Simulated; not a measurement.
Take the following structure.

```xyz
4
Lattice="3.1831 0.0000 0.0000 -1.5916 2.7567 0.0000 0.0000 0.0000 5.3925" Properties=species:S:1:pos:R:3 pbc="T T T"
Ga    0.0000    1.8378    0.0077
Ga    1.5916    0.9189    2.7040
N     0.0000    1.8378    2.0145
N     1.5916    0.9189    4.7107
```

Question: What would you see if this were drawn?

Answer: It has the composition GaN. The structure has P6_3mc (No. 186) symmetry and a primitive hexagonal lattice. This arrangement goes by the name wurtzite. It has 4 atoms to the cell (2 Ga, 2 N). The polyhedra are GaN4 tetrahedra; they share corners. About every Ga there are four N in a tetrahedral arrangement at 1.96 to 2.01 Å. The N atoms are each bonded to four Ga in a tetrahedral arrangement at 1.96 to 2.01 Å. The bonds build a three-dimensional framework.

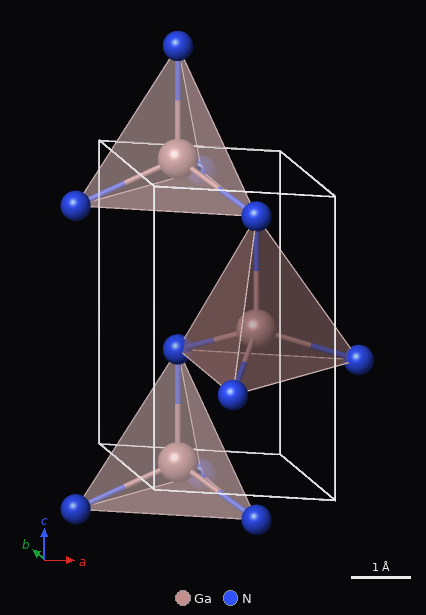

The image is a polyhedral drawing of a crystal, viewed slightly off an axis. Lines trace the edges of the conventional unit cell. A few atoms beyond the faces are included. Colours: gallium pink, nitrogen blue.

The model was built from a structure as deposited in the Crystallography Open Database. The cell was then strained or its atoms displaced on purpose. It went into a calculation with the program.

At this level of theory the cell isn't at rest (stretched, at -7 GPa), so its distances can differ from those at equilibrium, the more so the softer the solid.

Run time: the r2SCAN single point behind this (4 atoms in its input) took 6 s of wall time on 4 threads of Arm Neoverse V1, with a peak memory of 0.5 GiB. Command: `dft run input.yaml --threads 4 --pin off --max-ram 5529MiB --backend cpu --events-out ev --progress --plain --runs-dir out`. The host was shared, so the time is rough. The program was a development build.
